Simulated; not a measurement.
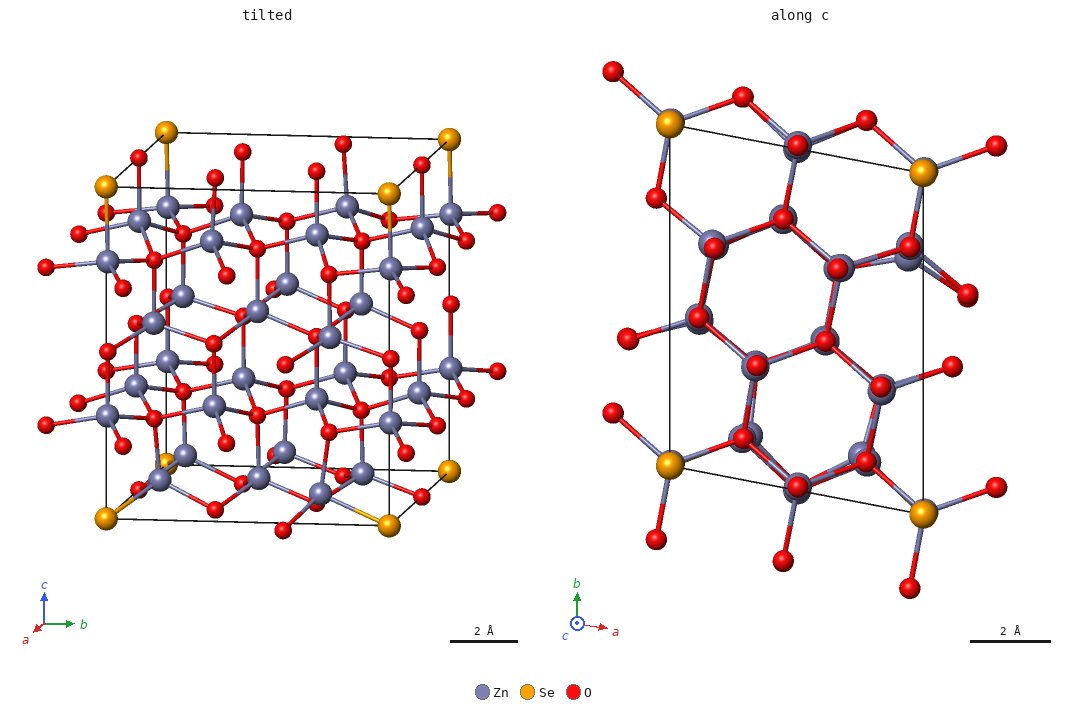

Structure drawing (ball-and-stick), viewed slightly off an axis and along the c axis. Lines trace the edges of the cell (the run's own, in a reduced setting). Some atoms of the next cells are drawn as well.

The cell is given by a = 6.499 Å, b = 8.597 Å, c = 10.408 Å, α = 90.00°, β = 90.00°, γ = 100.89°.

The composition is Zn24SeO23.

### How many neighbours does O have, and of what kind?

Each O has four Zn in a distorted tetrahedral arrangement at about 1.9 to 2.0 Å.

### What is the topology of the bonding, in broad terms?

The bonds build a three-dimensional framework.

Provenance: a measured structure from the Crystallography Open Database, repeated into a supercell with a point defect put in. The atoms were relaxed in a fixed cell with DFT, PBE, plane-wave PAW, scalar-relativistic, frozen cores.

At this level of theory the cell isn't at rest (compressed, at 9 GPa), so its distances can differ from those at equilibrium, the more so the softer the solid.

Cost: the run behind this (48 atoms in its input) needed 8.2 min of wall time on 4 threads of Intel Xeon Platinum 8375C (Ice Lake), with a peak memory of 5 GiB. The host was shared, so the time is rough. The program was a development build.
